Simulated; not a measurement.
Consider Sb$_{2}$Te$_{3}$.

Input

```
crystal:
  lattice:
    - [2.20058644, 1.2705091735, 10.7838579534]
    - [-2.20058644, 1.2705091735, 10.7838579534]
    - [0.0, -2.541018347, 10.7838579534]
  atoms:
    - { symbol: Sb, position: [0.4101451347, 0.4101451347, 0.4101451347] }
    - { symbol: Sb, position: [0.5898548653, 0.5898548653, 0.5898548653] }
    - { symbol: Te, position: [0.793502148, 0.793502148, 0.793502148] }
    - { symbol: Te, position: [0.206497852, 0.206497852, 0.206497852] }
    - { symbol: Te, position: [0.0, 0.0, 0.0] }
basis:
  ecutwfc: 420
kpoints:
  mp_grid: { grid: [12, 12, 12] }
hamiltonian:
  xc: pbe
scf:
  occupations: { method: gaussian, width: 0.1 }
output:
  forces: true
  stress: true
  eigenvalues: true
  write_density: true
  write_potential: true
  elf: true
  volumetric_format: npy
relax:
  adjacent_minimum: "off"
  f_tol: 0.02
  max_steps: 40
  cell: { stress_tol: 0.1 }
```

Command:

```sh
dft run input.yaml --threads 2 --pin off --max-ram 6144MiB --backend cpu --events-out ev --progress --plain --runs-dir out
```

Below, planes, directions and counts refer to the conventional cell (a = 4.33 Å, b = 4.33 Å, c = 31.36 Å, α = 90.00°, β = 90.00°, γ = 120.00°).

The fields are those of the relaxed geometry.

Space group R-3m; changed on purpose from its base cell (strained and moved within a subgroup, then relaxed).

All numbers below come from an electronic-structure code, DFT PBE, scalar-relativistic, plane waves, PAW.

### What can the converged valence pseudo-density and electron localisation function tell about the bonding?

Sb–Te (3.03 Å): ρ at the midpoint is about 0.3 e/Å³; the ELF peaks at about 0.65 in the valence shell of Te, 1.3 Å from its nucleus, and is about 0.60 at the midpoint.
Sb–Te (3.20 Å): ρ is about 0.22 e/Å³ halfway; the ELF peaks at about 0.65 in the valence shell of Te, 1.3 Å from its nucleus, and is about 0.45 at the midpoint.

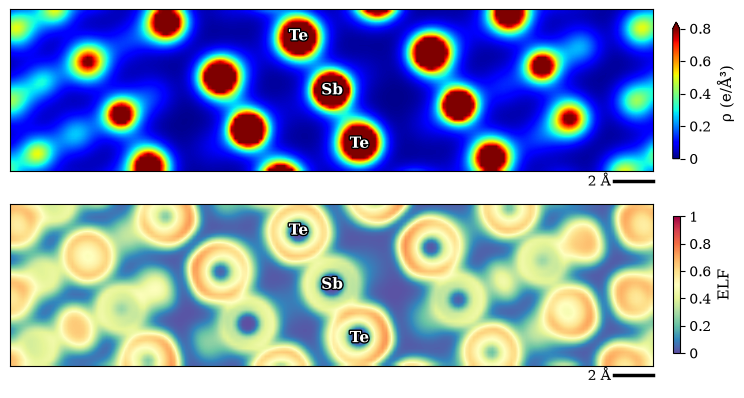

Computed valence pseudo-density and electron localisation function on the (111) plane of the conventional cell, in this order. Atoms just off the plane (Sb, 0.3 Å away and Te, 0.3 Å away) can leave unmarked features too.

The density is the valence pseudo-density of a PAW calculation; it isn't the true density close to the nuclei.

Run time: the PBE cell relaxation behind this (5 atoms in its input) took 5.5 min (wall time) on 2 threads of Arm Neoverse V2, with a peak memory of 1.2 GiB. The host was shared with other jobs. The program was a development build.
